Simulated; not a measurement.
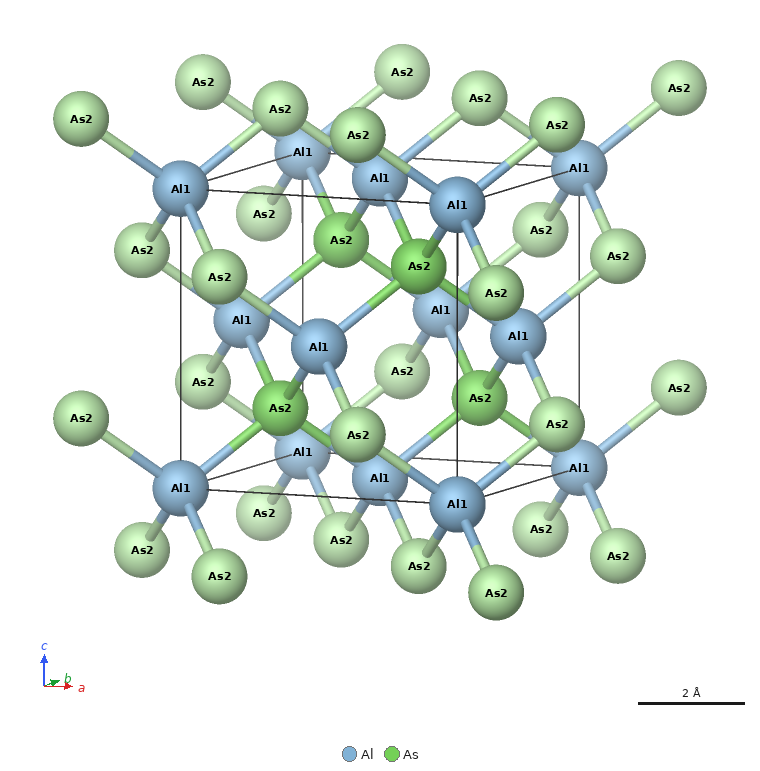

Figure 1. The input geometry (ball-and-stick view of the cell 4 times as large as that of the calculation, set on its symmetry axes, seen slightly off an axis; neighbours outside the cell are drawn fainter; atoms are numbered from 1 in the order of the input). An atom can appear more than once, as a periodic image.

Single-point calculation, with input and output: AlAs

The run: single-point calculation of AlAs (F-43m, 2 atoms in the cell). Method and program: DFT, PBE, plane waves, PAW, no spin polarisation.

The structure derives from a Materials Project entry. Figures and captions count atoms from 1; the log counts them from 0 in places.

Log
```
Engine: dft, aarch64-unknown-linux-gnu
Pseudopotentials: kind: paw
Pseudopotential: Al, paw, valence charge 3, recommended cutoff 420 eV (normal), Al.paw
Pseudopotential: As, paw, valence charge 15, recommended cutoff 420 eV (normal), As.paw
Functional definition: PBE
  parameter kappa = 0.804
  parameter beta = 0.06672455060314922
  exchange = pbe_x(kappa = kappa, mu = beta*pi^2/3)
  correlation = pbe_c(beta = beta)
Crystal: 2 atoms, lattice volume = 46.982 Å³
Basis set: ecut = 420 eV, 941 PW (Γ), exchange–correlation on 80×80×80 points (8 copies of the dense FFT grid, shifted against one another)
Bands: 13, of which v1, the nominal top of the filled ones, is band 9 counted from 1 (8 counted from 0)
Symmetry: 1 space group operations
k-points: 260 of 512 (time reversal used)
Non-local potential: Al, projectors of the file, l = 0: 2, l = 1: 2, l = 2: 1
Non-local potential: As, projectors of the file, l = 0: 2, l = 1: 2, l = 2: 3, l = 3: 1
PAW form: soft (Blöchl's): semilocal exchange-correlation on the pseudo side does not see the compensation charge
PAW one-centre angular grid: Al, 110 points (default); XC on 64 Gauss nodes
PAW one-centre angular grid: As, 590 points (default); XC on 64 Gauss nodes
Initial density: superposition of atomic densities (neutral atoms: chi_scale 0, normalization atom), corrected by the library's trained network
Initial wavefunctions: pseudopotential atomic-orbital guess
Functional: x = pbe(κ = 0.804, μ = 0.2195149727645171), c = pbe(β = 0.06672455060314922)
SCF iter   1: F=—  HF=-5394.615303 eV  |F-HF|=—  |Δ(HF+E_count)|=         —  Δρ=1.79e-3  dr2=2.80e-3  ethr=1.77e-3  ⟨swp⟩=6.0  Hψ=21327  notcnv=0
preconditioner: auto → none  [insulator: Δε(μ)=1.477 eV  Ē_g=9.722 eV  σ=0.020 eV  W_gap=1.00  n_scr=14 (ndim 8)  ℏωp=15.3 eV  f_vac=0.009  D(μ)=0.00/eV (n_scr^D=0)  ε∞_Penn≈3.5]
SCF iter   2: F=—  HF=-5394.614393 eV  |F-HF|=—  |Δ(HF+E_count)|=   9.10e-4  Δρ=5.31e-4  dr2=1.33e-4  ethr=1.55e-5  ⟨swp⟩=2.0  Hψ=7157  notcnv=0
SCF iter   3: F=—  HF=-5394.614432 eV  |F-HF|=—  |Δ(HF+E_count)|=   3.94e-5  Δρ=2.12e-4  dr2=1.65e-5  ethr=7.40e-7  ⟨swp⟩=1.7  Hψ=3805  notcnv=0
SCF iter   4: F=—  HF=-5394.614444 eV  |F-HF|=—  |Δ(HF+E_count)|=   1.17e-5  Δρ=2.89e-5  dr2=2.10e-7  ethr=9.17e-8  ⟨swp⟩=2.0  Hψ=4414  notcnv=0
iter 5 did not close the SCF: its close was put off for the readings that it lacked (scf_convergence_deferred on its scf_iter line)
SCF iter   5: F=-5394.614444 eV  HF=-5394.614444 eV  |F-HF|=2.63e-8  |Δ(HF+E_count)|=   2.81e-7  Δρ=3.68e-6  dr2=7.53e-9  ethr=1.16e-9  ⟨swp⟩=2.0  Hψ=5720  notcnv=0
SCF iter   6: F=-5394.614444 eV  HF=-5394.614444 eV  |F-HF|=7.64e-10  |Δ(HF+E_count)|=   1.03e-8  Δρ=1.18e-6  dr2=4.23e-10  ethr=4.18e-11  ⟨swp⟩=1.9  Hψ=10644  notcnv=0
SCF 1 converged in 6 iterations: F = -5394.614444 eV  dr2 = 4.23e-10
  greatest PAW one-centre occupation: 0.999 electrons in one spin orbital (limit 2), on the As atom at site 1 (counted from 0), in its partial waves of l = 2
```

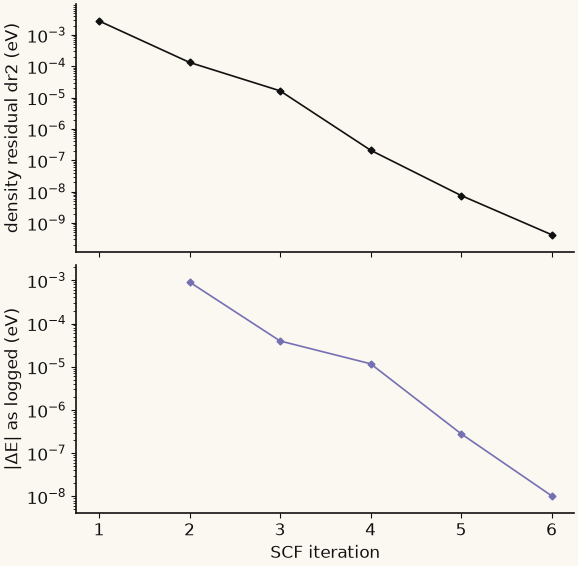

Figure 2. Convergence of the self-consistent field: density residual dr2 and size of the energy change against the SCF iteration. The residual falls at every step.

```
SCF converged after 6 iterations
Free energy (F): -5394.614444 eV
Harris-Foulkes:  -5394.614444 eV  (|F-HF|=7.64e-10)
Internal energy: -5394.614444 eV  (E = F + TS)
E sigma→0 (E₀):  -5394.614444 eV
Fermi energy:    6.738140 eV
--- Per-component energies (eV) ---
  E_band       = -272.519018
  E_kinetic    = 125.791142
  E_local      = -2140.828499  (includes V_loc(G=0)·N_el)
  E_nonlocal   = -660.043155
  E_hartree    = 1141.425967
  E_xc         = -118.642933
  E_vxc        = -107.840490  (∫ρ·V_xc dr)
  E_paw        = -2303.044381  (= ΣΔE_a)
  E_vpaw       = 227.550012  (= ΣTr[D̂ρ^β])
  E_aug_tail   = -0.000002  (compensation charges beyond the density's cutoff)
  E_ewald      = -1439.272583
  E_smearing   = -0.000000  (= −TS)
  E_closure    = -0.000000  (closes the sum)
  Σ components = -5394.614444   (vs F -5394.614444, Δ=0.00e0)
--- Forces (eV/Å), atoms counted from 1 ---
  atom   1  Al    -0.00000000    -0.00000002    -0.00000000
  atom   2  As    -0.00000006     0.00000002     0.00000001
  max |Σ_I F_I| component: 6.41e-8 eV/Å
--- Stress (GPa, compression-positive) ---
        0.018112      -0.000000      -0.000000
       -0.000000       0.018112      -0.000001
       -0.000000      -0.000001       0.018112
  P = ⅓ Tr σ = 0.0181 GPa (0.181 kbar)
--- Band table (eV; the first three rows and the last of 260) ---
  k-point 0: bands = ["-28.3844", "-28.3844", "-28.3844", "-28.3750", "-28.3750", "-5.6833", "5.9864", "5.9864", "5.9864", "7.7634", "10.2282", "10.2282", "10.2282"]
  k-point 1: bands = ["-28.3844", "-28.3843", "-28.3843", "-28.3750", "-28.3750", "-5.5376", "4.5640", "5.8318", "5.8318", "8.5674", "10.5005", "10.5005", "10.5798"]
  k-point 2: bands = ["-28.3843", "-28.3840", "-28.3840", "-28.3750", "-28.3750", "-5.1350", "2.6684", "5.5252", "5.5252", "8.4591", "10.8438", "10.8438", "12.2347"]
  k-point 259: bands = ["-28.3842", "-28.3837", "-28.3837", "-28.3749", "-28.3749", "-4.3475", "0.5804", "5.1896", "5.1896", "8.0040", "10.6507", "10.6507", "13.6735"]
```

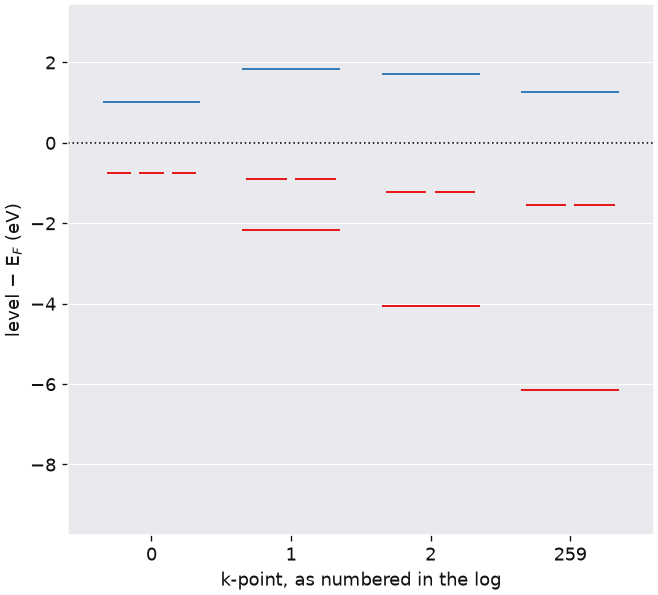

Figure 3. Kohn–Sham levels near the Fermi level (dotted) at the few k-points that the log prints; levels within 0.02 eV of each other stand side by side. Among these points the highest filled and lowest empty levels are 1.78 eV apart; the gap on the full mesh, 1.50 eV, has an edge at a point that isn't printed.

The run was set up as follows.

Input
```yaml
crystal:
  lattice:
    - [0.0, 2.8639561598, 2.8639561598]
    - [2.8639561598, 0.0, 2.8639561598]
    - [2.8639561598, 2.8639561598, 0.0]
  atoms:
    - { symbol: Al, position: [0.0, 0.0, 0.0] }
    - { symbol: As, position: [0.75, 0.75, 0.75] }
  symmetry: { detect: false }
basis:
  ecutwfc: 420
  xc_grid: 2
  ecutrho_ratio: 8
kpoints:
  mp_grid: { grid: [8, 8, 8] }
hamiltonian:
  xc: pbe
scf:
  occupations: { method: gaussian, width: 0.02 }
output:
  forces: true
  eigenvalues: true
  stress: true
```

Launched with:
```bash
dft run input.yaml --threads 4 --pin off --max-ram 10240MiB --backend cpu --events-out ev --progress --plain --runs-dir out
```

Summary

```tsv
quantity	value
outcome	converged
space group (tolerance 0.01 Å)	F-43m (216)
electrons treated	18
free energy	−5394.6144 eV
Fermi energy	6.738 eV
gap on the k-point mesh	1.50 eV
pressure	0.02 GPa
largest force (length of the vector)	under 0.001 eV/Å
hardware	4 threads of Arm Neoverse V2, 24 GiB of memory available, shared host
wall time	2.7 s (CPU time 10 s)
peak memory	0.51 GiB
```

Remarks

Settings noted for this run: basis.xc_grid set to 2; crystal.symmetry set to {"detect": false}; basis.ecutrho_ratio set to 8.
